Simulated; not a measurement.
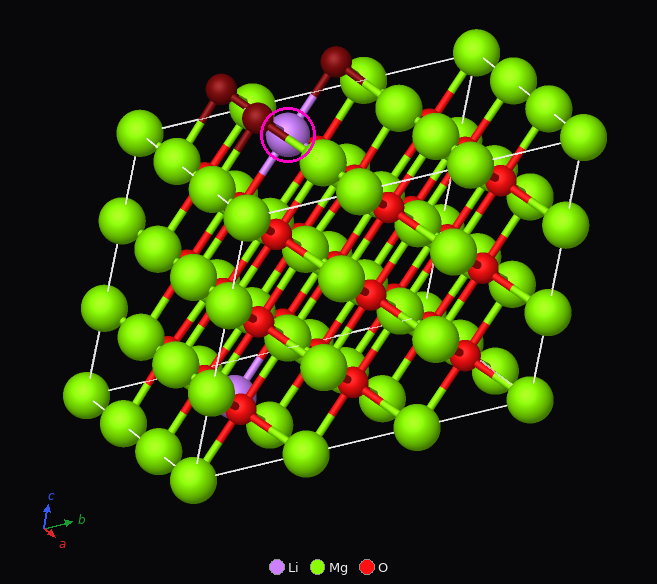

Drawn in the ball-and-stick manner and seen slightly off an axis. Thin lines show the simulation cell, with boundary atoms drawn in all their periodic places. The neighbours of the ringed atom that lie outside the box are added in fainter colours.

Cell: a = 9.023 Å, b = 9.023 Å, c = 9.023 Å, α = 60.00°, β = 60.00°, γ = 60.00°.

Bond cut-offs: Li–O up to 2.52 Å, Mg–O up to 2.68 Å (cut-off distances).

The composition is LiMg26O27.

**Lattice type?**

Face-centred cubic.

**Name the atom inside the ring and give its neighbours.**

It is the only lithium atom in the cell, bonded to six O in an octahedral arrangement at about 2.2 Å.

**What lies around Mg?**

Each Mg has six O in an octahedral arrangement at about 2.1 Å.

**What extended units do the bonds make?**

The bonds build a three-dimensional framework.

Starting structure: a structure listed in the Materials Project, repeated into a supercell with a point defect put in. The atoms were relaxed in a fixed cell with DFT PBE, scalar-relativistic, plane waves, PAW.

Time and hardware: the PBE relaxation behind this (54 atoms in its input) took 48 s of wall time on 8 threads of AMD EPYC 9R45 (Zen 5), with a peak memory of 4.9 GiB. The host was shared with other jobs. The program was a development build.
